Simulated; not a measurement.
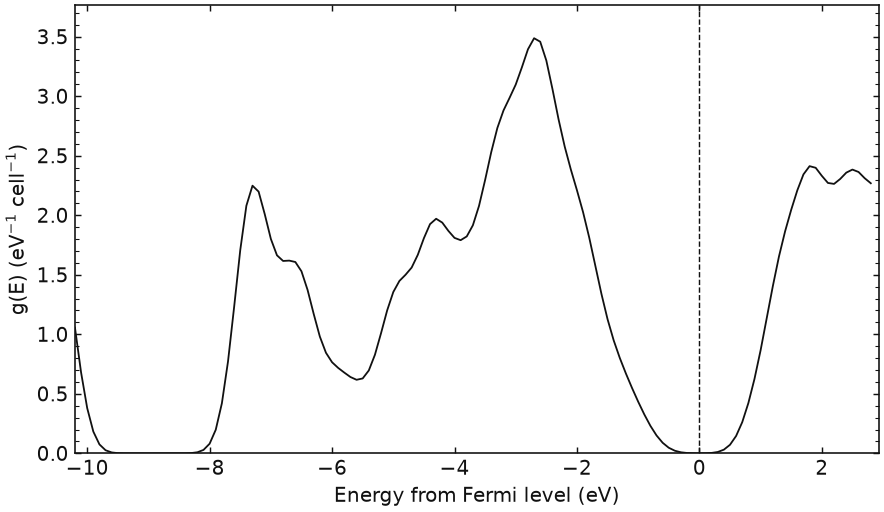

Density of states. Energies are counted from the Fermi level. The DOS curve is built from the levels of the k mesh with Gaussians 0.55 eV wide, which also blur the band edges; ripples of that width can come from the mesh.

The material is wurtzite GaP, space group P6_3mc (No. 186), 4 atoms in the cell, relaxed with r2SCAN; a = 3.842 Å, c = 6.337 Å (hexagonal axes).

Method: PBE, built-in PAW set, no spin polarisation, no spin-orbit coupling, 12×12×4 k mesh, 420 eV cutoff.

**Metal or insulator, going by the density of states?**

There is a gap; over the k points computed it is 1.37 eV (direct to within 0.02 eV).

**Where is the tallest peak of the filled states in the window?**

Within the window shown, the tallest peak of the filled states lies 2.0 eV under the valence-band top, at about 3.5 states per eV and cell.

LDA, GGA and most meta-GGA functionals understate gaps. The usual form of GaP is zincblende.

Timing: the PBE band structure behind this (4 atoms in its input) took 7.5 s on 2 threads of Arm Neoverse V2. Launch command: `dft run input.yaml --threads 2 --pin off --max-ram 2211MiB --backend cpu --events-out ev --progress --plain --runs-dir out`. The host was shared with other jobs. The program was a development build.
